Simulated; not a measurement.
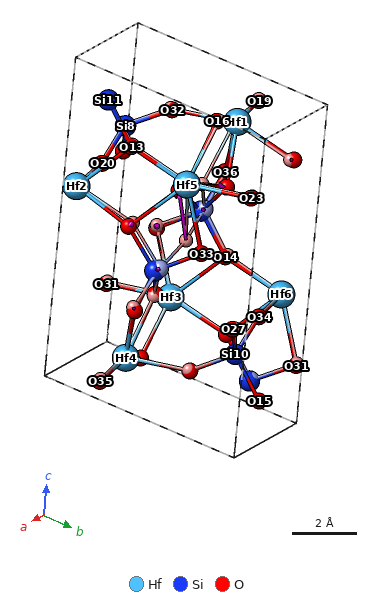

This is a relaxation of a defect cell of composition Hf₆Si₆O₂₅. The starting structure is drawn faded, the final one solid; purple arrows show the displacements, at their true length.

The picture is a ball-and-stick view of the cell of the calculation (origin shifted), seen slightly off an axis.

Theory: DFT PBE, scalar-relativistic, plane waves, PAW. (plane-wave cutoff 420 eV; k-point mesh 2 × 2 × 2; occupations gaussian; smearing width 0.02 eV; no spin polarisation; atoms relaxed in a fixed cell; force threshold 0.03 eV/Å; at most 40 steps)

Atoms of which element are displaced furthest, and by how much?

Oxygen: up to 1.59 Å, against 0.18 Å for silicon.

What did the optimiser do to the structure, and how much energy did it gain?

An O atom moves most: 1.59 Å along [1 −1 3]. By element the largest moves are O 1.59 Å, Si 0.18 Å, Hf 0.08 Å. The lattice vectors keep their values. Near-neighbour distances that change, for instance: O–Si 1.864 → 3.001 Å, Hf–O 2.816 → 2.239 Å, O–Si 1.627 → 1.989 Å, O–O 1.844 → 1.522 Å. Bonds break: O–Si (1.86 → 3.00 Å). Bond angles that change, for instance: O–Si–O 162.3° → 106.2°, O–Si–O 70.9° → 120.6°, Hf–O–Si 102.9° → 143.5°. After 23 accepted moves (25 points after the start) the energy has fallen by 4.908 eV per cell of the calculation. Largest force component: 7 eV/Å at the start, 0.015 eV/Å at the end. The line search rejected the trial steps at points 10, 21 of the run, counted from 0. The run took 4.7 min on 8 threads of Arm Neoverse V1, on a shared host, peak memory 2.9 GiB.

Limits of the set-up: the periodic images lie only 6.6 Å apart, so the values are limited by the cell's size.
